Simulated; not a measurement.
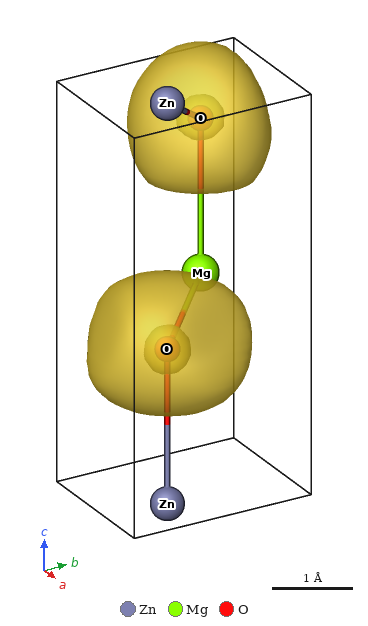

MgZnO2. Isosurface of the electron localisation function at 0.6 (yellow), seen slightly off an axis. Only the valence region is drawn (cores and ρ < 0.01 e/Å³ removed). Sticks mark near contacts.

Space group P3m1; a structure from a database of computed crystals, not necessarily the ambient phase; computed pressure about −5 GPa in this cell.

Method: Kohn-Sham DFT of a periodic cell, LDA, built-in PAW.

In a PAW calculation such maps are meaningful between the atoms, not at the nuclei.

Question: Describe the localisation domains.

Answer: At this value the surface marks out two regions wrapped around O (the valence shell of each), counted in one cell of 4 atoms. Any copies at cell faces, edges or corners count once. Along the contacts the grid gives the following. Mg–O (1.96 Å): the ELF peaks at about 0.85 in the valence shell of O, 0.7 Å from its nucleus, and is about 0.35 at the midpoint: an ionic contact with no shared pair. Zn–O (1.98 Å): the ELF peaks at about 0.80 in the valence shell of O, 0.6 Å from its nucleus, and is about 0.25 at the midpoint: no shared electron pair shows on this line.

Question: Does the calculation give a band gap?

Answer: It is gapped, with a Kohn–Sham gap of 1.7 eV on the k-point mesh (the band edges may lie off the mesh, which would make the gap smaller).

Time and hardware: a run of the LDA single point behind this (4 atoms in its input) took 3.8 s (wall time) on one thread of Intel Xeon at 2.3 GHz, with a peak memory of 0.38 GiB. Command: `dft run input.yaml --threads 1 --pin off --max-ram 3584MiB --backend cpu --events-out ev --progress --plain --runs-dir out`. The host was shared with other jobs. The program was a development build.
